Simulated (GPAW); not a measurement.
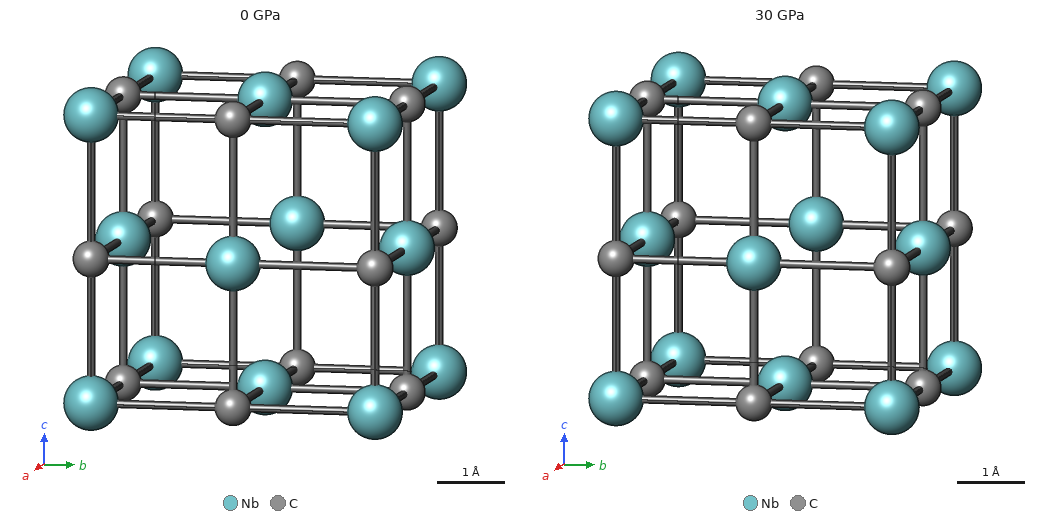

Nb₄C₃, space group Pm-3m (No. 221), relaxed (cell and atoms) under a series of hydrostatic pressures; the conventional cell is drawn at the lowest and the highest, to one scale (sticks follow a distance rule). The start was a structure listed in the Materials Project. It needn't be the stable form of this composition.

Alike in all runs: GPAW 26.7.0; functional PBEsol; potentials PAW data sets generated in the run's folder for this functional; cutoff 800 eV; k mesh 5 × 5 × 5 on the run's cell of 7 atoms; occupations fermi-dirac, width 0.05 eV; no spin polarisation; no spin-orbit coupling.

```tsv
pressure (GPa)	volume (Å³/atom)	a (Å)
0.0	12.225	4.407
2.0	12.141	4.397
4.9	?	?
9.9	11.835	4.359
20.1	11.490	4.317
30.0	11.200	4.280
```

Question: Fit a third-order Birch-Murnaghan equation to the rows given and use it to fill in the volume that is left out.

Answer: The fit gives V0 = 12.22 Å³/atom, B0 = 286 GPa and B0′ = 4.2, which puts the volume at 4.9 GPa at 12.02 Å³/atom. The run gave volume 12.021 Å³/atom; a 4.382 Å.

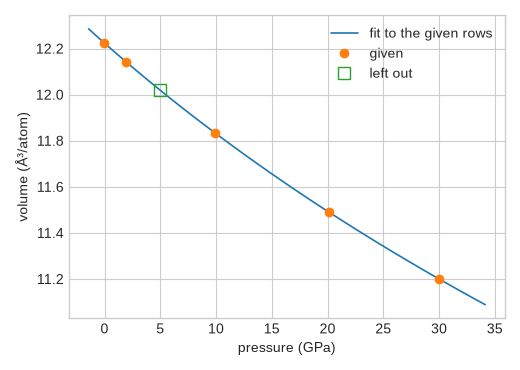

Volume against pressure, with the fit. The structure was kept in its own symmetry, so a change to another phase within this range wouldn't be seen.

Caveat: the grids may change between steps.

Time and hardware: 6 timed runs behind this (PBEsol cell relaxation; inputs of 7 atoms) took 3.7 to 4.5 min of wall time each (median 3.8 min), on one thread of Arm Neoverse V1. The hosts were shared with other jobs, which can slow a run.
